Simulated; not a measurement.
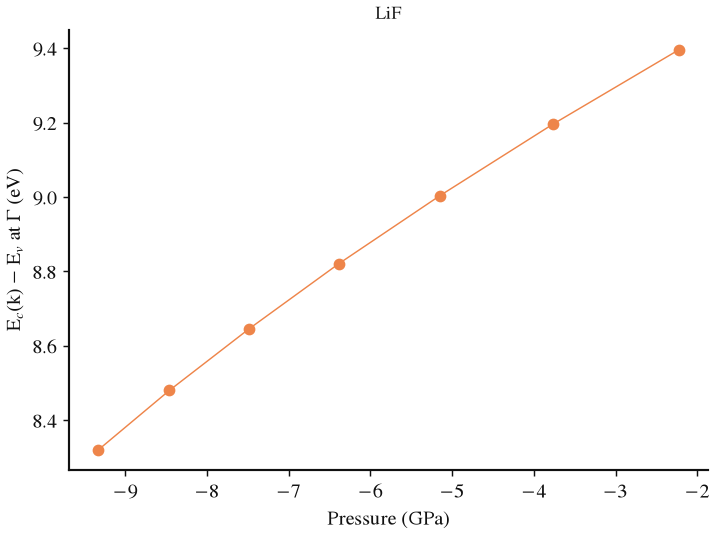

Lowest conduction level at Γ, counted from the valence-band top at Γ.

System: rocksalt LiF, space group Fm-3m, 2 atoms in the primitive cell. The cell is scaled uniformly. Method: LDA, all-electron LAPW, no spin polarisation, no spin-orbit coupling, 11×11×11 k mesh, Fermi-Dirac smearing of 0.05 eV.

### How does this level move from −9.3 GPa to −2.2 GPa?

Γ rises by 1.08 eV.

### What is the pressure coefficient?

A straight line through the points has a slope of +151 at Γ (meV per GPa). The points bend away from straight lines by up to 0.03 eV, so these are means over the range.

The values:
| pressure | Γ (eV) | volume (Å³/atom) |
| --- | --- | --- |
| −9.3 GPa | 8.32 | 8.66 |
| −8.5 GPa | 8.48 | 8.50 |
| −7.5 GPa | 8.65 | 8.33 |
| −6.4 GPa | 8.82 | 8.17 |
| −5.2 GPa | 9.00 | 8.01 |
| −3.8 GPa | 9.20 | 7.84 |
| −2.2 GPa | 9.40 | 7.68 |

LDA, GGA and most meta-GGA functionals understate gaps.

Wall time of the runs with 2 atoms in the input: LDA single point (6 runs), 3.6 to 3.7 s each on one thread of Arm Neoverse V2; LDA band structure, 10 s on one thread of AMD EPYC 7R43 (Zen 3). Each time covers all that its run computed. The hosts were shared with other jobs. The program was a development build.
